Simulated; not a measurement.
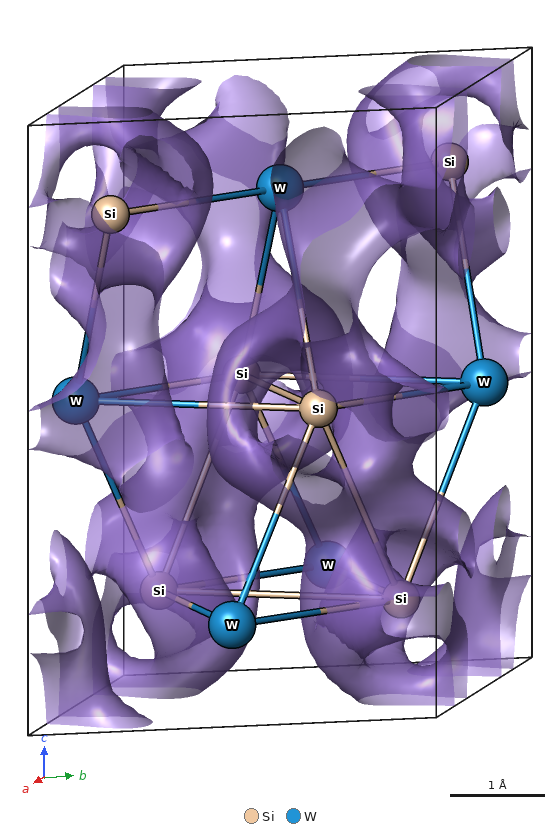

The picture shows: Si2W. Isosurface of the electron localisation function at 0.6 (purple), seen slightly off an axis. Only the valence region is drawn (cores and ρ < 0.01 e/Å³ removed). Sticks mark near contacts.

Space group P6₂22; a cell that goes back to a database of computed crystals (as listed there, or changed since), not necessarily the ambient phase.

Computed with DFT r2SCAN, scalar-relativistic, plane waves, PAW.

Core electrons are frozen (PAW), and the valence fields are smoothed inside the atomic spheres.

What do the ELF domains correspond to?

The ELF exceeds this value in channels that run through the cell in one direction, counted in one cell of 9 atoms. Regions shared between cells count once.

Values along some short contacts:
Si–Si (2.56 Å): the ELF peaks at about 0.70 between the atoms. Si–W (2.58 Å): the ELF peaks at about 0.70 in the valence shell of Si, 0.9 Å from its nucleus, and is about 0.45 at the midpoint.

Timing: a run of the r2SCAN cell relaxation behind this (9 atoms in its input) took 95 s of wall time on 2 threads of Intel Xeon 6975P-C (Granite Rapids), with a peak memory of 0.86 GiB. The host was shared, and the program was a development build.
